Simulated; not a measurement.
ZrCu: several calculations on one system

## 1. Relaxation

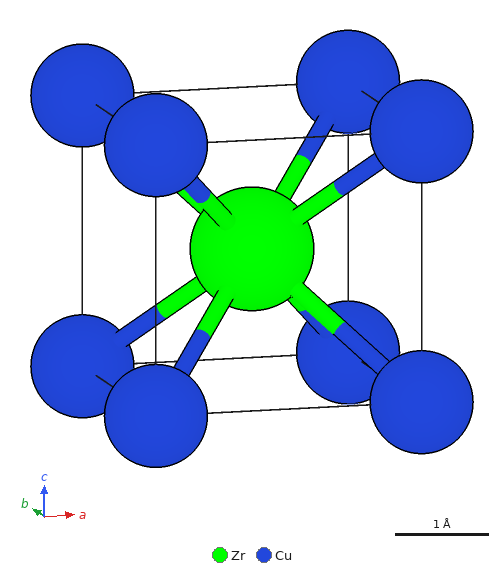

Starting structure of solid ZrCu (set up in Pm-3m). A ball-and-stick model of the cell of the calculation, seen slightly off an axis.

Case: relaxed at 60 GPa.

Theory: DFT PBEsol, scalar-relativistic, plane waves, PAW.

Input
```yaml
crystal:
  lattice:
    - [2.9738752425, 0.0, 0.0]
    - [0.0, 2.9738752425, 0.0]
    - [0.0, 0.0, 2.9738752425]
  atoms:
    - { symbol: Zr, position: [0.5, 0.5, 0.5] }
    - { symbol: Cu, position: [0.0, 0.0, 0.0] }
basis:
  ecutwfc: 420
kpoints:
  mp_grid: { grid: [14, 14, 14] }
hamiltonian:
  xc: pbesol
scf:
  occupations: { method: gaussian, width: 0.1 }
output:
  forces: true
  stress: true
  eigenvalues: true
relax:
  adjacent_minimum: "off"
  f_tol: 0.008
  max_steps: 50
  cell: { stress_tol: 0.08, p_target: 60.0 }
```

> Predict the outcome.

Over 3 accepted moves (4 points after the start) the energy rises by 102 meV per atom. With the target pressure of 60 GPa, the enthalpy E + pV changes by −6.9 meV per atom. All forces vanish by symmetry, so only the cell relaxes. The pressure goes from 52.51 to 60.00 GPa. At 1 point the geometry stayed and the basis and grid were re-selected for the new cell (energy shift of 0.1 meV per atom at most each time). No atom moves by more than 0.005 Å relative to the cell. The volume changes by −2.2 %, with a = b = c 2.974 → 2.952 Å (−0.7 %). Near-neighbour distances that change, for instance: Zr1–Zr1 2.974 → 2.952 Å, Zr1–Cu2 2.575 → 2.556 Å. The space group stays Pm-3m (No. 221).

Step by step:

```csv
step,"E − E(0), meV/atom","pressure, GPa","volume, Å³/atom",note
0,0.00,52.51,13.150,
1,197.02,66.73,12.618,
2,99.91,59.84,12.865,
3,102.15,60.00,12.859,
4,102.29,60.00,12.859,"same geometry, new basis"
```

## 2. Relaxation

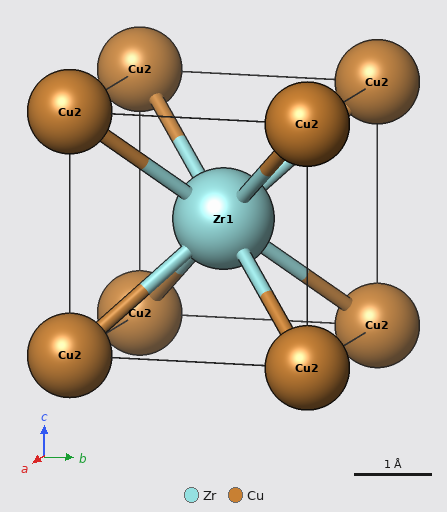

Starting structure of a crystal of ZrCu (set up in Pm-3m). The picture is a ball-and-stick view of the cell of the calculation, seen slightly off an axis.

Theory: DFT PBEsol, scalar-relativistic, plane waves, PAW.

Input file:
```yaml
crystal:
  lattice:
    - [3.25266425, 0.0, 0.0]
    - [0.0, 3.25266425, 0.0]
    - [0.0, 0.0, 3.25266425]
  atoms:
    - { symbol: Zr, position: [0.5, 0.5, 0.5] }
    - { symbol: Cu, position: [0.0, 0.0, 0.0] }
basis:
  ecutwfc: 420
kpoints:
  mp_grid: { grid: [14, 14, 14] }
hamiltonian:
  xc: pbesol
scf:
  occupations: { method: gaussian, width: 0.1 }
output:
  forces: true
  stress: true
  eigenvalues: true
relax:
  adjacent_minimum: "off"
  f_tol: 0.005
  max_steps: 80
  cell: { stress_tol: 0.05 }
```

### Where does the relaxation end?

No atom moves by more than 0.005 Å relative to the cell. The drawn cell changes as follows: a = b = c 3.253 → 3.225 Å (−0.8 %); the volume changes by −2.5 %. Near-neighbour distances that change, for instance: Zr1–Zr1 3.253 → 3.225 Å, Zr1–Cu2 2.817 → 2.793 Å. The space group stays Pm-3m (No. 221). The energy falls by 8.8 meV per cell of the calculation in 2 accepted moves (4 points after the start). All forces vanish by symmetry, so only the cell relaxes. Pressure: −3.18 GPa at the start and 0.00 GPa at the end. The line search rejected the trial step at point 1 of the run, counted from 0. The SCF was repeated once at an unchanged geometry on a basis and grid sized afresh for the cell, which shifted the energy by 0.2 meV per cell of the calculation at most.

After the run, drawn alike:

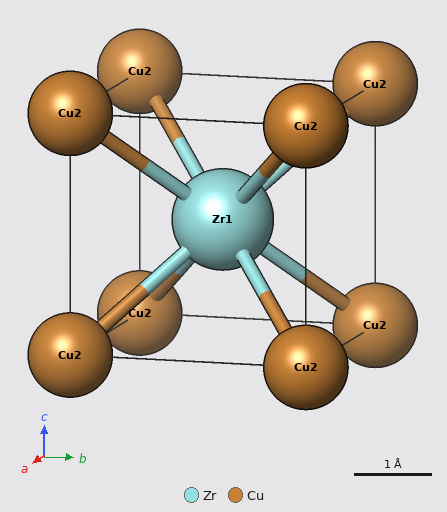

## 3. Series

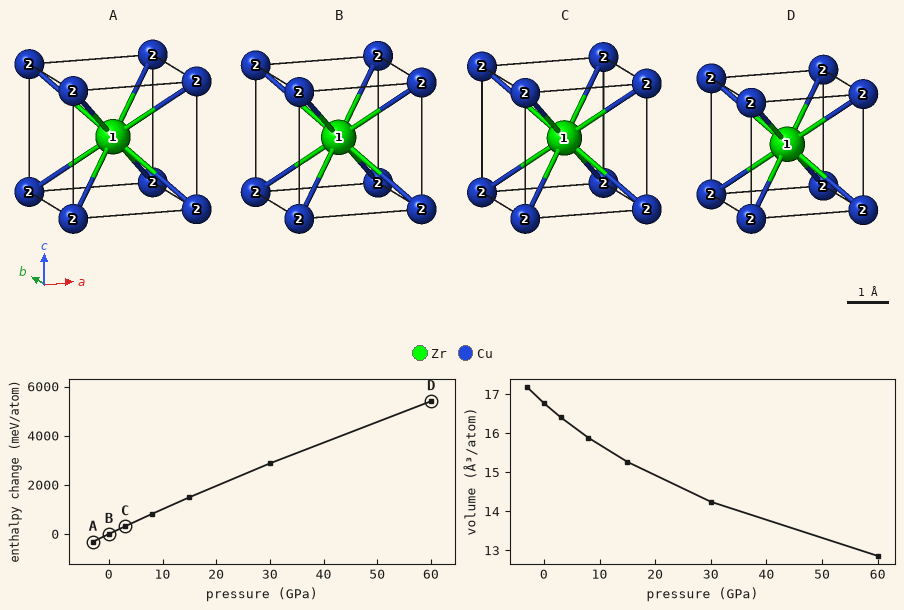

Members of a series of calculations on a crystal of ZrCu (set up in Pm-3m), marked on the first curve. The picture is a ball-and-stick view of the cell of the calculation, seen slightly off an axis.

Computed with DFT PBEsol, scalar-relativistic, plane waves, PAW. (plane-wave cutoff 420 eV; k-point mesh 14 × 14 × 14; occupations gaussian; smearing width 0.1 eV; no spin polarisation)

> How does the crystal respond to pressure?

The structure is relaxed at several pressures. A (pressure −3.0 GPa): enthalpy change −318 meV/atom, volume 17.18 Å³ per atom. B (pressure 0.0 GPa): enthalpy change 0.0 meV/atom, volume 16.77 Å³ per atom. C (pressure 3.0 GPa): enthalpy change 311 meV/atom, volume 16.41 Å³ per atom. D (pressure 60.0 GPa): enthalpy change 5401 meV/atom, volume 12.86 Å³ per atom. The rest compares A with D. The drawn cell changes as follows: a = b = c 3.251 → 2.952 Å (−9.2 %); the volume changes by −25.2 %. Near-neighbour distances before and after: Cu–Zr 2.815 → 2.556 Å.

Timing: 7 of the runs behind this (inputs of 2 atoms) needed 6.4 to 26 s of wall time each (median 7.5 s), on one thread (processor not recorded). Among them: PBEsol cell relaxation, 26 s. The program was a development build.
